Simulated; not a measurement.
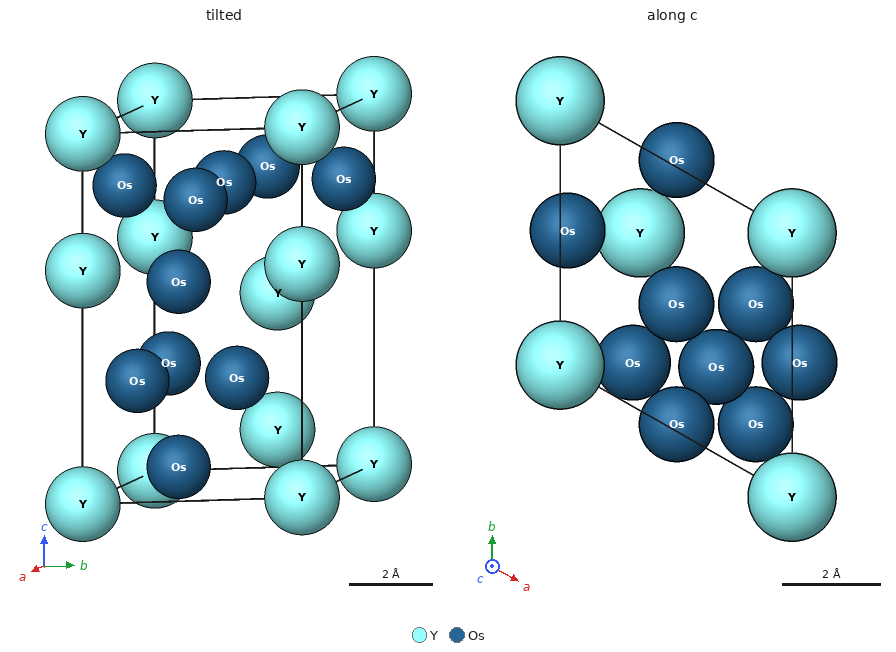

Spheres-only representation of a periodic structure, projected slightly off an axis and along the c axis. The frame is the unit cell; atoms at its boundary are shown with their periodic copies.

YOs2, a = 5.48 Å, b = 5.43 Å, c = 9.11 Å, α = 90.00°, β = 90.00°, γ = 119.68°.

The numbers come from an electronic-structure code, DFT PBE, scalar-relativistic, plane waves, PAW, using a 420 eV plane-wave basis, k-grid 8×8×4, Gaussian smearing of 0.1 eV, no spin polarisation.

### What is the band gap, if any?

A metal: bands cross the Fermi level.

### What pressure does the calculation give for this cell?

The computed pressure is -11.7 GPa (stretched: it would shrink). The stress isn't hydrostatic: its largest component is 12.7 GPa in size.

The cell started as a structure listed in the Materials Project. The cell was then strained or its atoms displaced on purpose. The program was used for an electronic-structure calculation on it.

At this level of theory the cell isn't at rest (stretched, at -12 GPa and force components up to 1.6 eV/Å), so its distances can differ from those at equilibrium, the more so the softer the solid.

Cost: the PBE single point behind this (12 atoms in its input) took 1.7 min (wall time) on 2 threads of Arm Neoverse V2, with a peak memory of 1.3 GiB. The command was `dft run input.yaml --threads 2 --pin off --max-ram 3584MiB --backend cpu --events-out ev --progress --plain --runs-dir out`. The host was shared, so the time is rough. The program was a development build.
